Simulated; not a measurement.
## SiC12: geometry relaxation (part 3 of 3)

The same run, continued: SiC12 (slab, 13 atoms in the cell); DFT PBE, scalar-relativistic, plane waves, PAW, PAW set soft_1, no spin polarisation; cutoff 420 eV, 6×3×1 k-mesh, Gaussian smearing of 0.1 eV. The structure derives from a Materials Project entry. The input holds or restrains some coordinates.

Geometry of the input (Å; fractional positions):
```
4.9327  0.0000  0.0000
-1.2332  8.7859  0.0000
0.0000  0.0000  20.2907
C  0.0197  0.0788  0.1971
C  0.5197  0.0788  0.1971
C  0.2746  0.0985  0.2312
C  0.7746  0.0985  0.2312
C  0.2845  0.1379  0.2992
C  0.7845  0.1379  0.2992
C  0.0393  0.1572  0.3324
C  0.5393  0.1572  0.3324
C  0.0497  0.1987  0.4035
C  0.5497  0.1987  0.4035
C  0.3041  0.2163  0.4332
C  0.8041  0.2163  0.4332
Si 0.4291  0.9663  0.3823
```

Trajectory as extended XYZ (Å, eV, eV/Å), 8 of the 11 frames kept, from step=1 to step=11:
```
13
Lattice="4.9327 0.0000 0.0000 -1.2332 8.7859 0.0000 0.0000 0.0000 20.2907" Properties=species:S:1:pos:R:3:forces:R:3 step=1 energy=-3631.19926
C     0.0000    0.6923    4.0000    0.1019   0.4577   1.6131
C     2.4663    0.6923    4.0000   -0.1006   0.4365   1.4466
C     1.2332    0.8654    4.6906   -0.0095  -0.8749  -3.2975
C     3.6995    0.8654    4.6906    0.0576  -0.8147  -3.1005
C     1.2332    1.2116    6.0718   -0.9516   0.1985   0.8691
C     3.6995    1.2116    6.0718    1.2239   0.3961   0.7206
C     0.0000    1.3811    6.7447   -0.5486  -0.1034  -0.1713
C     2.4663    1.3811    6.7447    0.4781   0.0401  -0.6089
C     0.0000    1.7459    8.1881   -0.9481   0.1345   0.2235
C     2.4663    1.7459    8.1881   -0.0299   0.2698   0.2756
C     1.2332    1.9005    8.7907   -0.1320  -0.4563   0.8990
C     3.6995    1.9005    8.7907    1.0221  -0.0558   0.3526
Si    0.9249    8.4899    7.7570   -0.1636   0.3705   0.7799
13
Lattice="4.9327 0.0000 0.0000 -1.2332 8.7859 0.0000 0.0000 0.0000 20.2907" Properties=species:S:1:pos:R:3:forces:R:3 step=2 energy=-3631.24708
C     0.0000    0.6923    4.0000    0.0972   0.4552   1.5765
C     2.4663    0.6923    4.0000   -0.0810   0.4214   1.4199
C     1.2332    0.8654    4.6906   -0.0277  -0.8496  -3.2160
C     3.6995    0.8654    4.6906    0.0483  -0.8083  -3.0499
C     1.2332    1.2116    6.0718   -0.9388   0.1914   0.8672
C     3.6995    1.2116    6.0718    1.2029   0.3855   0.7534
C     0.0000    1.3811    6.7447   -0.5475  -0.0779  -0.2044
C     2.4663    1.3811    6.7447    0.4117  -0.1957  -0.4843
C     0.0000    1.7459    8.1881   -0.8988   0.0936   0.1313
C     2.4663    1.7459    8.1881    0.0355   0.3498   0.1816
C     1.2332    1.9005    8.7907   -0.1600  -0.5041   0.9691
C     3.6995    1.9005    8.7907    0.9775  -0.0724   0.4199
Si    0.9249    8.4899    7.8246   -0.1193   0.6118   0.6380
13
Lattice="4.9327 0.0000 0.0000 -1.2332 8.7859 0.0000 0.0000 0.0000 20.2907" Properties=species:S:1:pos:R:3:forces:R:3 step=4 energy=-3631.39716
C     0.0000    0.6923    4.0000    0.0674   0.4003   1.3660
C     2.4663    0.6923    4.0000   -0.0251   0.2744   1.2571
C     1.2332    0.8654    4.6906   -0.0765  -0.6691  -2.7924
C     3.6995    0.8654    4.6906    0.0279  -0.7202  -2.7999
C     1.2332    1.2116    6.0718   -0.7912   0.1433   0.8928
C     3.6995    1.2116    6.0718    0.9714   0.2947   0.9119
C     0.0000    1.3811    6.7447   -0.4692   0.2098  -0.2335
C     2.4663    1.3811    6.7447    0.2014  -0.6706   0.0410
C     0.0000    1.7459    8.1881   -0.6303  -0.1187  -0.5062
C     2.4663    1.7459    8.1881    0.3577   0.6922  -0.7102
C     1.2332    1.9005    8.7907   -0.2103  -0.9418   1.4661
C     3.6995    1.9005    8.7907    0.6295  -0.2704   0.8096
Si    0.9249    8.4899    8.2196   -0.0528   1.3762   0.2982
13
Lattice="4.9327 0.0000 0.0000 -1.2332 8.7859 0.0000 0.0000 0.0000 20.2907" Properties=species:S:1:pos:R:3:forces:R:3 step=5 energy=-3631.47482
C     0.0000    0.6923    4.0000    0.0589   0.3369   1.3321
C     2.4663    0.6923    4.0000   -0.0167   0.2039   1.2472
C     1.2332    0.8654    4.6906   -0.0788  -0.5933  -2.7296
C     3.6995    0.8654    4.6906    0.0219  -0.6534  -2.7560
C     1.2332    1.2116    6.0718   -0.6382   0.1640   0.9527
C     3.6995    1.2116    6.0718    0.7779   0.2711   0.9597
C     0.0000    1.3811    6.7447   -0.4103   0.4045  -0.1745
C     2.4663    1.3811    6.7447    0.1833  -0.4547   0.0689
C     0.0000    1.7459    8.1881   -0.4722  -0.2080  -0.8286
C     2.4663    1.7459    8.1881    0.4737   0.6495  -1.3692
C     1.2332    1.9005    8.7907   -0.2189  -1.3249   1.7478
C     3.6995    1.9005    8.7907    0.4146  -0.4766   1.0165
Si    0.9249    8.4899    8.4146   -0.0953   1.6838   0.5312
13
Lattice="4.9327 0.0000 0.0000 -1.2332 8.7859 0.0000 0.0000 0.0000 20.2907" Properties=species:S:1:pos:R:3:forces:R:3 step=7 energy=-3631.76209
C     0.0000    0.6923    4.0000   -0.0044   0.3104   1.5594
C     2.4663    0.6923    4.0000    0.0392   0.2182   1.5386
C     1.2332    0.8654    4.6906   -0.0368  -0.6441  -3.0861
C     3.6995    0.8654    4.6906   -0.0100  -0.6306  -2.9327
C     1.2332    1.2116    6.0718   -0.2615   0.2922   1.2182
C     3.6995    1.2116    6.0718    0.3419   0.3109   1.1032
C     0.0000    1.3811    6.7447   -0.3077   0.6079  -0.0034
C     2.4663    1.3811    6.7447    0.1885   0.0682  -0.1499
C     0.0000    1.7459    8.1881   -0.3402  -0.3269  -1.1941
C     2.4663    1.7459    8.1881    0.5808   0.1231  -2.1395
C     1.2332    1.9005    8.7907   -0.2177  -2.0264   2.0424
C     3.6995    1.9005    8.7907    0.1369  -0.8942   1.2679
Si    0.9249    8.4899    8.8046   -0.1091   2.5947   0.7775
13
Lattice="4.9327 0.0000 0.0000 -1.2332 8.7859 0.0000 0.0000 0.0000 20.2907" Properties=species:S:1:pos:R:3:forces:R:3 step=8 energy=-3631.89446
C     0.0000    0.6923    4.0000   -0.0250   0.3391   1.6886
C     2.4663    0.6923    4.0000    0.0549   0.2684   1.6961
C     1.2332    0.8654    4.6906   -0.0153  -0.7064  -3.2742
C     3.6995    0.8654    4.6906   -0.0227  -0.6609  -3.0587
C     1.2332    1.2116    6.0718   -0.1232   0.3388   1.3457
C     3.6995    1.2116    6.0718    0.1816   0.3328   1.1890
C     0.0000    1.3811    6.7447   -0.2658   0.6318   0.0734
C     2.4663    1.3811    6.7447    0.1813   0.1626  -0.2291
C     0.0000    1.7459    8.1881   -0.3394  -0.3142  -1.2213
C     2.4663    1.7459    8.1881    0.5715  -0.1453  -2.1376
C     1.2332    1.9005    8.7907   -0.1882  -2.2214   2.0994
C     3.6995    1.9005    8.7907    0.0655  -1.0352   1.2778
Si    0.9249    8.4899    8.9996   -0.0752   3.0132   0.5524
13
Lattice="4.9327 0.0000 0.0000 -1.2332 8.7859 0.0000 0.0000 0.0000 20.2907" Properties=species:S:1:pos:R:3:forces:R:3 step=10 energy=-3631.98080
C     0.0000    0.6923    4.0000   -0.0459   0.3697   1.8427
C     2.4663    0.6923    4.0000    0.0666   0.3519   1.8709
C     1.2332    0.8654    4.6906    0.0005  -0.7833  -3.4739
C     3.6995    0.8654    4.6906   -0.0251  -0.7009  -3.2132
C     1.2332    1.2116    6.0718    0.0117   0.3770   1.4599
C     3.6995    1.2116    6.0718    0.0186   0.3448   1.2847
C     0.0000    1.3811    6.7447   -0.2088   0.6411   0.1787
C     2.4663    1.3811    6.7447    0.1618   0.1983  -0.2545
C     0.0000    1.7459    8.1881   -0.3475  -0.2443  -1.2216
C     2.4663    1.7459    8.1881    0.5333  -0.4250  -1.9999
C     1.2332    1.9005    8.7907   -0.1161  -2.3880   2.2081
C     3.6995    1.9005    8.7907   -0.0321  -1.1950   1.3291
Si    0.9249    8.4899    9.3059   -0.0170   3.4529  -0.0099
13
Lattice="4.9327 0.0000 0.0000 -1.2332 8.7859 0.0000 0.0000 0.0000 20.2907" Properties=species:S:1:pos:R:3:forces:R:3 step=11 energy=-3631.98080
C     0.0000    0.6923    4.0000   -0.0458   0.3694   1.8421
C     2.4663    0.6923    4.0000    0.0665   0.3516   1.8708
C     1.2332    0.8654    4.6906   -0.0005  -0.7833  -3.4739
C     3.6995    0.8654    4.6906   -0.0241  -0.7010  -3.2134
C     1.2332    1.2116    6.0718    0.0120   0.3771   1.4603
C     3.6995    1.2116    6.0718    0.0183   0.3449   1.2850
C     0.0000    1.3811    6.7447   -0.2087   0.6411   0.1786
C     2.4663    1.3811    6.7447    0.1617   0.1983  -0.2546
C     0.0000    1.7459    8.1881   -0.3478  -0.2437  -1.2212
C     2.4663    1.7459    8.1881    0.5339  -0.4247  -2.0002
C     1.2332    1.9005    8.7907   -0.1171  -2.3875   2.2080
C     3.6995    1.9005    8.7907   -0.0314  -1.1950   1.3284
Si    0.9249    8.4899    9.3059   -0.0171   3.4526  -0.0098
```

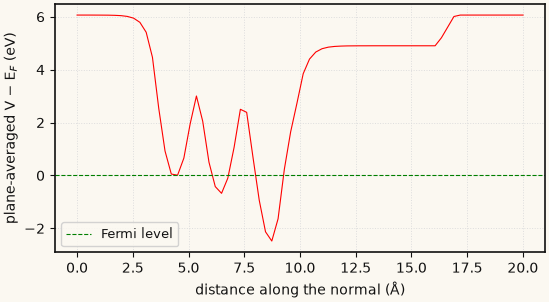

Fig. 1: Plane average of the electrostatic potential energy of an electron across the cell, from the Fermi level. The vacuum level lies 4.90 eV above the Fermi level on the upper side and 6.06 eV on the lower.

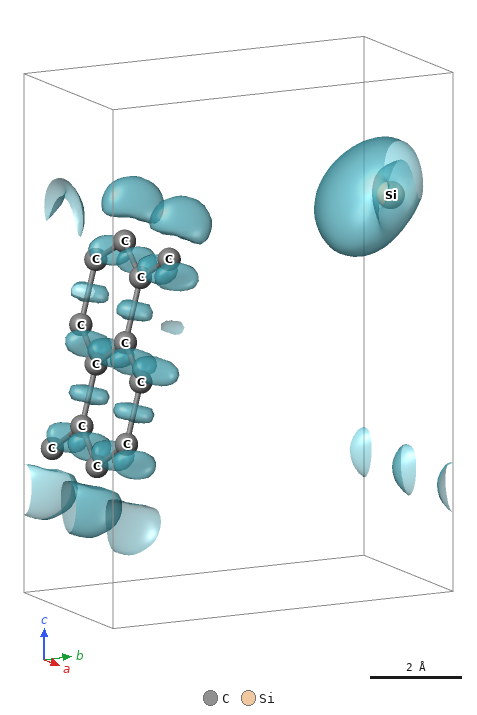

Fig. 2: Isosurface of the electron localisation function at 0.85 (cyan), seen slightly off an axis. Only the valence region is drawn (cores and ρ < 0.01 e/Å³ removed). Sticks mark near contacts. Values along some short contacts: C–C (1.38 Å): the ELF peaks at about 0.95 between the atoms (a shared electron pair). Si–C (2.35 Å): the ELF peaks at about 0.65 between the atoms. In a PAW calculation such maps are meaningful between the atoms, not at the nuclei.

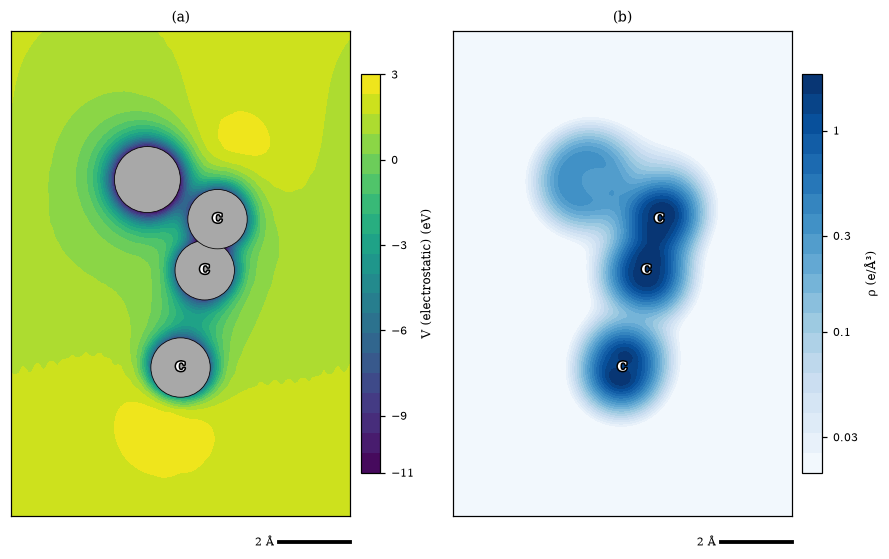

Fig. 3: (a) electrostatic potential (local pseudopotential plus Hartree) felt by an electron; (b) valence charge density (pseudo) on the (100) plane of the calculation cell, a cut from vacuum to vacuum. Grey discs, where drawn, cover atomic cores. The section cuts through C sites. C–C (1.49 Å): ρ is about 1.7 e/Å³ halfway. The density dies away to nearly zero in the vacuum.

Summary:

- outcome: converged under the restraints of the input
- electrons treated: 52
- free energy: −3631.9808 eV
- work function, top face: 4.90 eV
- work function, bottom face: 6.06 eV
- Fermi energy: −3.637 eV
- gap on the k-point mesh: none (metallic)
- final volume: 879.36 Å³
- work function (upper face): 4.90 eV
- largest force (length of the vector) at the end, held atoms and coordinates included: 3.561 eV/Å
- wall time: 94 s (CPU time 6.2 min)
- peak memory: 1.2 GiB

Warnings of the run: the exchange-correlation potential is rough where the density is thin.
